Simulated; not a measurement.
```yaml
crystal:
  lattice:
    - [5.19963, 0.00000, 0.00000]
    - [-2.59981, 4.50301, 0.00000]
    - [0.00000, 0.00000, 2.91036]
  atoms:
    - { symbol: Ta, position: [0.33333, 0.66667, 0.50000] }
    - { symbol: Ta, position: [0.66667, 0.33333, 0.50000] }
    - { symbol: Ta, position: [0.00000, 0.00000, 0.00000] }
    - { symbol: N, position: [0.39241, 0.00000, 0.00000] }
    - { symbol: N, position: [0.60759, 0.60759, 0.00000] }
    - { symbol: N, position: [0.00000, 0.39241, 0.00000] }
```

Space group P-62m.

Method: DFT r2SCAN, scalar-relativistic, plane waves, PAW.

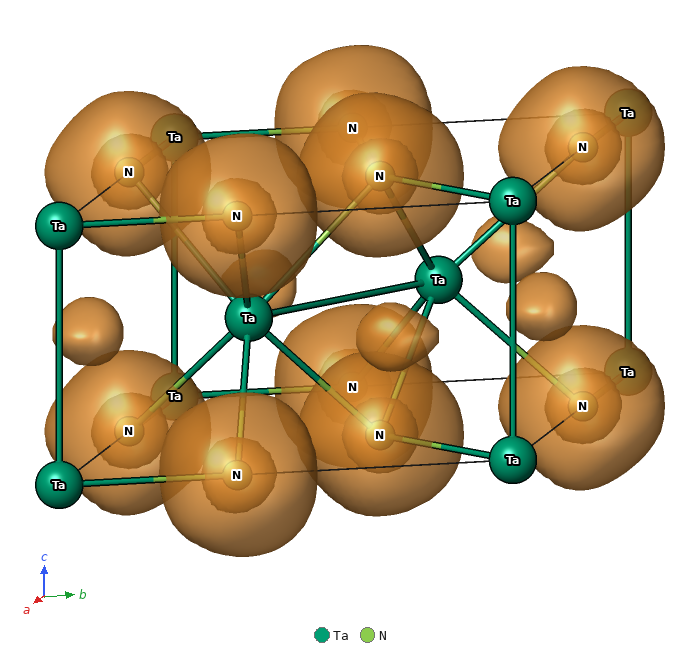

TaN. Isosurface of the ELF at 0.65 (orange), seen slightly off an axis. Only the valence region is drawn (cores and ρ < 0.01 e/Å³ removed). Sticks mark near contacts.

### Identify the bonds, lone pairs and shells in this picture.

The surface consists of three regions wrapped around N (the valence shell of each) and three pockets between the atoms, centred on no nucleus (multi-centre or interstitial), counted in one cell of 6 atoms. Any copies at cell faces, edges or corners count once. Along the contacts the grid gives the following. Ta–N (2.04 Å): the ELF peaks at about 0.85 in the valence shell of N, 0.6 Å from its nucleus, and is about 0.30 at the midpoint. Ta–Ta (2.91 Å): the ELF is about 0.20 at the midpoint (no localised pair shows between them).

### Metal or insulator at this level of theory?

It has no gap at the Fermi level in this calculation; for some compounds with open d or f shells that is a failure of the functional, or of the magnetic order tried, and not a property.

Time and hardware: a run of the r2SCAN cell relaxation behind this (6 atoms in its input) took 2.3 min of wall time on one thread of Intel Xeon 6975P-C (Granite Rapids), with a peak memory of 0.72 GiB. Command: `dft run input.yaml --threads 1 --pin off --max-ram 2560MiB --backend cpu --events-out ev --progress --plain --runs-dir out`. The host was shared, and the program was a development build.
